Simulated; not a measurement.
System: CaF$_{2}$.

```cif
data_structure
_symmetry_space_group_name_H-M 'P 1'
_symmetry_Int_Tables_number 1
_cell_length_a 3.7244
_cell_length_b 3.7244
_cell_length_c 3.0026
_cell_angle_alpha 90.000
_cell_angle_beta 90.000
_cell_angle_gamma 90.000
_cell_volume 41.65
loop_
_atom_site_label
_atom_site_type_symbol
_atom_site_fract_x
_atom_site_fract_y
_atom_site_fract_z
_atom_site_occupancy
Ca1 Ca 0.00000 0.00000 0.50000 1
F1 F 0.50000 0.00000 0.00000 1
F2 F 0.00000 0.50000 0.00000 1
```

Space group P4/mmm; a cell that goes back to a database of computed crystals (as listed there, or changed since), not necessarily the ambient phase.

Level of theory: Kohn-Sham DFT of a periodic cell, r2SCAN, built-in PAW.

What will maps of the valence pseudo-density and electron localisation function show?

Ca–F (2.39 Å): ρ is about 0.21 e/Å³ halfway; the ELF is about 0.05 at the midpoint (a largely ionic contact).

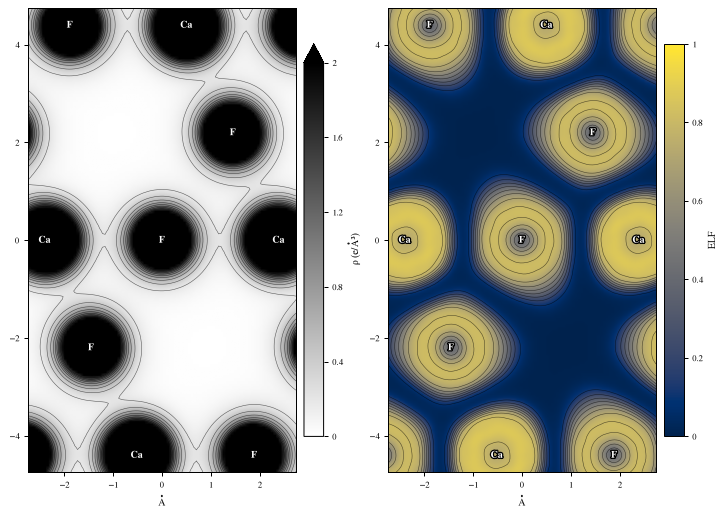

Computed valence pseudo-density and electron localisation function on the (111) plane of the conventional cell, in this order. 

In a PAW calculation such maps are meaningful between the atoms, not at the nuclei.

Time and hardware: a run of the r2SCAN single point behind this (3 atoms in its input) needed 4.2 s of wall time on one thread of Intel Xeon at 2.3 GHz, with a peak memory of 0.47 GiB. Launch command: `dft run input.yaml --threads 1 --pin off --max-ram 3584MiB --backend cpu --events-out ev --progress --plain --runs-dir out`. The host was shared, and the program was a development build.
